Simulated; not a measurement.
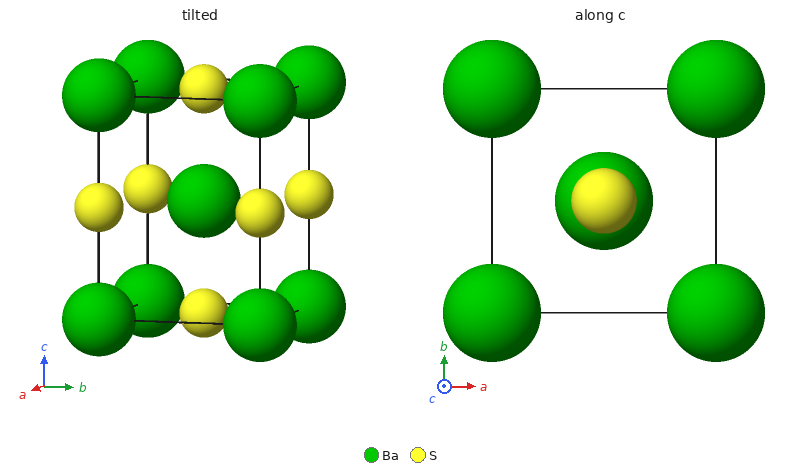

Spheres-only drawing of the structure, looking slightly off an axis and along the c axis. The conventional unit cell is drawn as a box. Cell: a = 4.542 Å, b = 4.542 Å, c = 6.089 Å, α = 90.00°, β = 90.00°, γ = 90.00°.

What can be read from this drawing?

Chemical formula BaS. Its lattice is body-centred tetragonal, its space group I4/mmm (No. 139). Cell content 2 Ba, 2 S; Z = 2. Each Ba atom is coordinated by six S in an octahedral arrangement at about 3.0 to 3.2 Å. The coordination shell of S holds six Ba in an octahedral arrangement at about 3.0 to 3.2 Å.

The starting point was a structure based on an entry of the Crystallography Open Database. The cell was then strained or its atoms displaced on purpose. It was run through an electronic-structure code as a DFT input.

Timing: the PBE single point behind this (2 atoms in its input) took 1.2 s of wall time on 4 threads of Intel Xeon Platinum 8259CL (Skylake/Cascade Lake), with a peak memory of 0.44 GiB. The host was shared, and the program was a development build.
